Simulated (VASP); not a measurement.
# Run report: BaSi, geometry relaxation (part 1 of 2)

System: BaSi (Cmcm, 4 atoms in the cell).
Method: Kohn-Sham DFT of a periodic cell, PBEsol, VASP PAW PBE potentials, recommended, no spin polarisation (VASP 6.6.1).

The structure derives from an entry of the Crystallography Open Database.

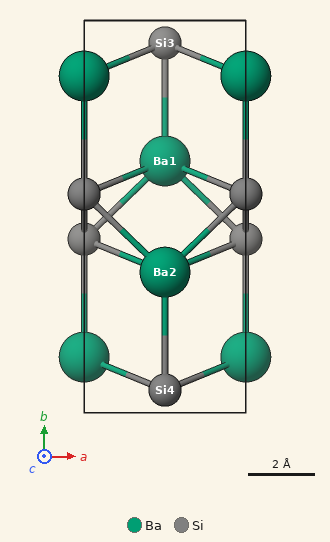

**Figure 1.** The starting structure (ball-and-stick view of the cell 2 times as large as that of the calculation, set on its symmetry axes, along the c axis; atoms are numbered from 1 in the order of the input). Near neighbours in the crystal (not all of them lie inside the picture): Ba has 7 Si at 3.37 to 3.62 Å; Si has 7 Ba at 3.37 to 3.62 Å and 2 Si at 2.47 Å.

INCAR
```
PREC = Accurate
ENCUT = 600
EDIFF = 1E-7
ISMEAR = 1
SIGMA = 0.1
LREAL = F
LASPH = T
NELM = 80
ALGO = Normal
ISIF = 3
LWAVE = F
LCHARG = F
GGA = PS
IBRION = 2
NSW = 90
EDIFFG = -0.005
KPAR = 2
```

KPOINTS
```
Automatic mesh
0
Gamma
  8 8 10
```

POSCAR
```
BaSi                                    
1.0
    2.4787416242     -6.0107842050      0.0000000000
    2.4787416242      6.0107842050     -0.0000000000
    0.0000000000      0.0000000000      4.0856731882
  Ba              Si            
     2     2
Direct
     0.8583019143933414    0.1416980856066586    0.2500000000000000
     0.1416980856066586    0.8583019143933414    0.7500000000000000
     0.5574677687119313    0.4425322312880687    0.2500000000000000
     0.4425322312880687    0.5574677687119313    0.7500000000000000
```

Run as:
```bash
cat potpaw_PBE.64/Ba_sv/POTCAR potpaw_PBE.64/Si/POTCAR > POTCAR
mpirun -np 2 vasp_std > vasp.out
```

OSZICAR
```
N       E                     dE             d eps       ncg     rms          rms(c)
DAV:   1     0.175780578088E+03    0.17578E+03   -0.13093E+04  4536   0.148E+03
DAV:   2    -0.616076752675E+01   -0.18194E+03   -0.17877E+03  6432   0.246E+02
DAV:   3    -0.179773455200E+02   -0.11817E+02   -0.11619E+02  6170   0.644E+01
DAV:   4    -0.182489097683E+02   -0.27156E+00   -0.27125E+00  6836   0.862E+00
DAV:   5    -0.182514362025E+02   -0.25264E-02   -0.25251E-02  5946   0.825E-01    0.661E+00
DAV:   6    -0.177364586069E+02    0.51498E+00   -0.14424E+00  5092   0.455E+00    0.399E+00
DAV:   7    -0.176773320741E+02    0.59127E-01   -0.40189E-01  6194   0.262E+00    0.124E+00
DAV:   8    -0.176717460065E+02    0.55861E-02   -0.62860E-02  5056   0.105E+00    0.214E-01
DAV:   9    -0.176711452516E+02    0.60075E-03   -0.81159E-03  5166   0.434E-01    0.121E-01
DAV:  10    -0.176712962117E+02   -0.15096E-03   -0.56292E-04  5480   0.124E-01    0.376E-02
DAV:  11    -0.176713173244E+02   -0.21113E-04   -0.69425E-05  5570   0.508E-02    0.857E-03
DAV:  12    -0.176713156643E+02    0.16601E-05   -0.91096E-06  5912   0.133E-02    0.462E-03
DAV:  13    -0.176713155636E+02    0.10067E-06   -0.91361E-07  5270   0.603E-03    0.175E-03
DAV:  14    -0.176713155794E+02   -0.15770E-07   -0.11624E-07  3224   0.175E-03
   1 F= -.17671316E+02 E0= -.17671282E+02  d E =-.176713E+02
       N       E                     dE             d eps       ncg     rms          rms(c)
DAV:   1    -0.176713270438E+02   -0.11480E-04   -0.94694E-04  4678   0.172E-01    0.113E-02
DAV:   2    -0.176713259872E+02    0.10566E-05   -0.27703E-05  5594   0.339E-02    0.528E-03
DAV:   3    -0.176713249024E+02    0.10849E-05   -0.49329E-06  6354   0.132E-02    0.100E-03
DAV:   4    -0.176713248017E+02    0.10067E-06   -0.35797E-07  4326   0.275E-03    0.742E-04
DAV:   5    -0.176713246657E+02    0.13605E-06   -0.49689E-08  2606   0.111E-03    0.413E-04
DAV:   6    -0.176713245664E+02    0.99254E-07   -0.15663E-08  2542   0.676E-04
   2 F= -.17671325E+02 E0= -.17671291E+02  d E =-.898700E-05
       N       E                     dE             d eps       ncg     rms          rms(c)
DAV:   1    -0.176713341336E+02   -0.94680E-05   -0.19488E-03  4604   0.247E-01    0.163E-02
DAV:   2    -0.176713318022E+02    0.23314E-05   -0.57408E-05  5556   0.489E-02    0.771E-03
DAV:   3    -0.176713295435E+02    0.22587E-05   -0.10536E-05  6306   0.192E-02    0.147E-03
DAV:   4    -0.176713294169E+02    0.12662E-06   -0.79180E-07  4870   0.404E-03    0.105E-03
DAV:   5    -0.176713292299E+02    0.18703E-06   -0.97552E-08  2764   0.152E-03    0.595E-04
DAV:   6    -0.176713290879E+02    0.14198E-06   -0.29047E-08  2472   0.929E-04    0.275E-04
DAV:   7    -0.176713290254E+02    0.62562E-07   -0.12153E-08  2454   0.574E-04
   3 F= -.17671329E+02 E0= -.17671295E+02  d E =-.134460E-04
```

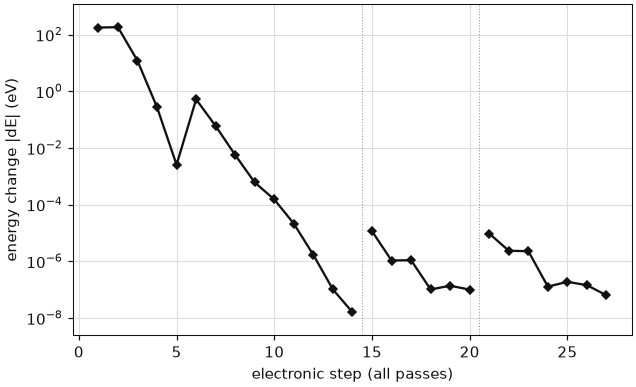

**Figure 2.** Convergence of the self-consistent field: energy change |dE| against the electronic step. Each stretch between dotted lines is the SCF of one geometry step of a relaxation. The 3 ionic steps take 6 to 14 electronic steps each. The density is held fixed in the first few steps, and dE rises again when its update begins.

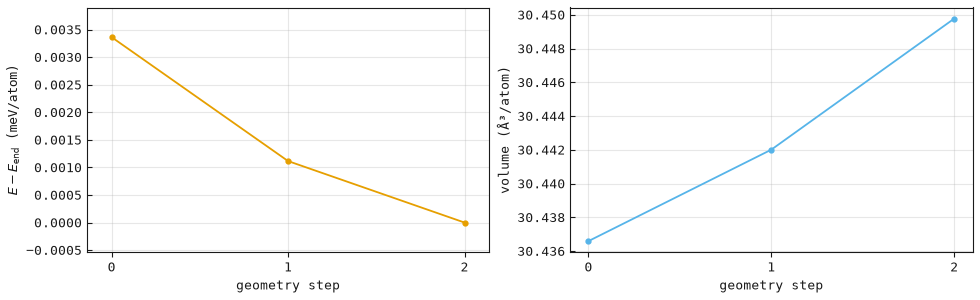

**Figure 3.** Progress of the relaxation, step by step (steps are counted from 0). After 2 geometry steps the energy has fallen by next to nothing (0.0 meV per atom). Largest force component: 0.01 eV/Å at the start, 0.0034 eV/Å at the end. No atom moves by more than 0.005 Å relative to the cell. 

Parts of OUTCAR
```
PREC = Accurate
   ENCUT = 600
   EDIFF = 1E-7
   ISMEAR = 1
   LREAL = F
   LASPH = T
   NELM = 80
   ISIF = 3
   GGA = PS
   IBRION = 2
   NSW = 90
   EDIFFG = -0.005

 ion  position               nearest neighbor table
   1  0.858  0.142  0.250-   4 3.37   4 3.37   4 3.37   4 3.37   3 3.45   3 3.45   3 3.62   2 3.97
                             2 3.97   2 4.13   2 4.13   2 4.13   2 4.13
   2  0.142  0.858  0.750-   3 3.37   3 3.37   3 3.37   3 3.37   4 3.45   4 3.45   4 3.62   1 3.97
                             1 3.97   1 4.13   1 4.13   1 4.13   1 4.13
   3  0.557  0.443  0.250-   4 2.47   4 2.47   2 3.37   2 3.37   2 3.37   2 3.37   1 3.45   1 3.45
                             1 3.62
   4  0.443  0.557  0.750-   3 2.47   3 2.47   1 3.37   1 3.37   1 3.37   1 3.37   2 3.45   2 3.45
                             2 3.62

  LATTYP: Found a base centered orthorhombic cell.
 ALAT       =     4.9574832484
 B/A-ratio  =     2.4249337431
 C/A-ratio  =     0.8241426110

  Lattice vectors:

 A1 = (   2.4787416242,  -6.0107842050,   0.0000000000)
 A2 = (   2.4787416242,   6.0107842050,   0.0000000000)
 A3 = (   0.0000000000,   0.0000000000,   4.0856731882)

Analysis of symmetry for initial positions (statically):
=====================================================================
 Subroutine PRICEL returns:
 Original cell was already a primitive cell.

 Routine SETGRP: Setting up the symmetry group for a
 base centered orthorhombic supercell.

 Subroutine GETGRP returns: Found  8 space group operations
 (whereof  4 operations were pure point group operations)
 out of a pool of  8 trial point group operations.

The static configuration has the point symmetry C_2h.
 The point group associated with its full space group is D_2h.

Analysis of symmetry for dynamics (positions and initial velocities):
=====================================================================
 Subroutine PRICEL returns:
 Original cell was already a primitive cell.

 Routine SETGRP: Setting up the symmetry group for a
 base centered orthorhombic supercell.

 Subroutine GETGRP returns: Found  8 space group operations
 (whereof  4 operations were pure point group operations)
 out of a pool of  8 trial point group operations.

The dynamic configuration has the point symmetry C_2h.
 The point group associated with its full space group is D_2h.

 Subroutine INISYM returns: Found  8 space group operations
 (whereof  4 operations are pure point group operations),
 and found     1 'primitive' translations

----------------------------------------------------------------------------------------

                                     Primitive cell

  volume of cell :     121.7464

  direct lattice vectors                    reciprocal lattice vectors
     2.478741624 -6.010784205  0.000000000     0.201715255 -0.083183821  0.000000000
     2.478741624  6.010784205  0.000000000     0.201715255  0.083183821  0.000000000
     0.000000000  0.000000000  4.085673188     0.000000000  0.000000000  0.244757707

  length of vectors
     6.501821806  6.501821806  4.085673188     0.218193933  0.218193933  0.244757707

  position of ions in fractional coordinates (direct lattice)
     0.858301914  0.141698086  0.250000000
     0.141698086  0.858301914  0.750000000
     0.557467769  0.442532231  0.250000000
     0.442532231  0.557467769  0.750000000

  ion indices of the primitive-cell ions
   primitive index   ion index
                 1           1
                 2           2
                 3           3
                 4           4

----------------------------------------------------------------------------------------

 KPOINTS: Automatic mesh

Automatic generation of k-mesh.
 Grid dimensions read from file:
 generate k-points for:    8    8   10

 Generating k-lattice:

  Cartesian coordinates                     Fractional coordinates (reciprocal lattice)
     0.025214407 -0.010397978  0.000000000     0.125000000  0.000000000  0.000000000
     0.025214407  0.010397978  0.000000000     0.000000000  0.125000000  0.000000000
     0.000000000  0.000000000  0.024475771     0.000000000  0.000000000  0.100000000

  Length of vectors
     0.027274242  0.027274242  0.024475771

  Shift w.r.t. Gamma in fractional coordinates (k-lattice)
     0.000000000  0.000000000  0.000000000

 Subroutine IBZKPT returns following result:
 ===========================================

 Found    126 irreducible k-points:

 Following reciprocal coordinates:
            Coordinates               Weight
  0.000000  0.000000  0.000000      1.000000
  0.125000 -0.000000  0.000000      4.000000
  0.250000 -0.000000  0.000000      4.000000
  0.375000  0.000000  0.000000      4.000000
  0.500000 -0.000000  0.000000      2.000000
  0.125000  0.125000  0.000000      2.000000
  0.250000  0.125000  0.000000      4.000000
  0.375000  0.125000  0.000000      4.000000
  0.500000  0.125000  0.000000      4.000000
 -0.375000  0.125000  0.000000      4.000000
 -0.250000  0.125000  0.000000      4.000000
 -0.125000  0.125000  0.000000      2.000000
  0.250000  0.250000  0.000000      2.000000
  0.375000  0.250000  0.000000      4.000000
  0.500000  0.250000  0.000000      4.000000
 -0.375000  0.250000  0.000000      4.000000
 -0.250000  0.250000  0.000000      2.000000
  0.375000  0.375000  0.000000      2.000000
  0.500000  0.375000  0.000000      4.000000
 -0.375000  0.375000  0.000000      2.000000
  0.500000  0.500000  0.000000      1.000000
  0.000000  0.000000  0.100000      2.000000
  0.125000 -0.000000  0.100000      8.000000
  0.250000 -0.000000  0.100000      8.000000
 [... further k-points ...]
   k-points           NKPTS =    126   k-points in BZ     NKDIM =    126   number of bands    NBANDS=     18
   number of dos      NEDOS =    301   number of ions     NIONS =      4
   total plane-waves  NPLWV = 104976
   dimension x,y,z NGX =    54 NGY =   54 NGZ =   36
   dimension x,y,z NGXF=   108 NGYF=  108 NGZF=   72
   ions per type =               2   2
   NGX,Y,Z   is equivalent  to a cutoff of  13.81, 13.81, 14.65 a.u.
   NGXF,Y,Z  is equivalent  to a cutoff of  27.61, 27.61, 29.30 a.u.
 SYSTEM =  unknown system
   PREC   = accura    normal or accurate (medium, high low for compatibility)
   ISTART =      0    job   : 0-new  1-cont  2-samecut
   ICHARG =      2    charge: 1-file 2-atom 10-const
   ISPIN  =      1    spin polarized calculation?
   LNONCOLLINEAR =      F non collinear calculations
   LSORBIT =      F    spin-orbit coupling
   LASPH  =      T    aspherical Exc in radial PAW
   ENCUT  =  600.0 eV  44.10 Ry    6.64 a.u.  12.99 12.99  8.16*2*pi/ulx,y,z
   NELM   =     80;   NELMIN=  2; NELMDL= -5     # of ELM steps
   EDIFF  = 0.1E-06   stopping-criterion for ELM
   LREAL  =      F    real-space projection
   EDIFFG = -.5E-02   stopping-criterion for IOM
   NSW    =     90    number of steps for IOM
   IBRION =      2    ionic relax: 0-MD 1-quasi-New 2-CG
   NFREE  =      1    steps in history (QN), initial steepest desc. (CG)
   ISIF   =      3    stress and relaxation
   ISYM   =      2    0-nonsym 1-usesym 2-fastsym
   POTIM  = 0.5000    time-step for ionic-motion
   TEBEG  =    0.0;   TEEND  =   0.0 temperature during run
   PSTRESS=    0.0 pullay stress
   NELECT =      28.0000    total number of electrons
   NUPDOWN=      -1.0000    fix difference up-down
   EMIN   =  10.00;   EMAX   =-10.00  energy-range for DOS
   EFERMI =   0.00;   METHOD = LEGACY
   ISMEAR =     1;   SIGMA  =   0.10  broadening in eV -4-tet -1-fermi 0-gaus
   EFERMI_NEDOS =   21; number of points for ismear=-14 and -15
   IALGO  =     38    algorithm
   IMIX   =      4    mixing-type and parameters
     AMIX     =   0.40;   BMIX     =  1.00
     AMIX_MAG =   1.60;   BMIX_MAG =  1.00
  volume/ion in A,a.u.               =      30.44       205.40
  Fermi-wavevector in a.u.,A,eV,Ry     =   1.003018  1.895430 13.688082  1.006046
  Thomas-Fermi vector in A             =   2.135543
   LORBIT       =      0    0 simple, 1 ext, 2 COOP (PROOUT), +10 PAW based schemes
   GGA     = PS    functional components
   LHFCALC =     F    Hartree Fock is set to
   AEXX    =    0.0000 exact exchange contribution
   IVDW    =     0    specifies the selected vdW correction
   LEPSILON=     F    determine dielectric tensor
   LRPA    =     F    only Hartree local field effects (RPA)
 conjugate gradient relaxation of ions
 non-spin polarized calculation
 Methfessel and Paxton  Order N= 1 SIGMA  =   0.10
  energy-cutoff  :      600.00
  volume of cell :      121.75
 maximum number of plane-waves:      4087
 NGX is ok and might be reduce to    54
   NGX = 25   NGY = 25   NGZ = 17

--------------------------------------- Ionic step        1  -------------------------------------------

 number of electron      27.9999999 magnetization

 Free energy of the ion-electron system (eV)
  ---------------------------------------------------
  ext. energy  EPLUGINS =         0.00000000
  ---------------------------------------------------
  free energy    TOTEN  =       -17.67131558 eV

  energy without entropy =      -17.67121614  energy(sigma->0) =      -17.67128243

------------------------ aborting loop because EDIFF is reached ----------------------------------------
```

Time and hardware: the PBEsol cell relaxation behind this (4 atoms in its input) took 5.6 min (wall time) on 2 MPI ranks of Intel Xeon Platinum 8488C (Sapphire Rapids). The host was shared with other jobs.
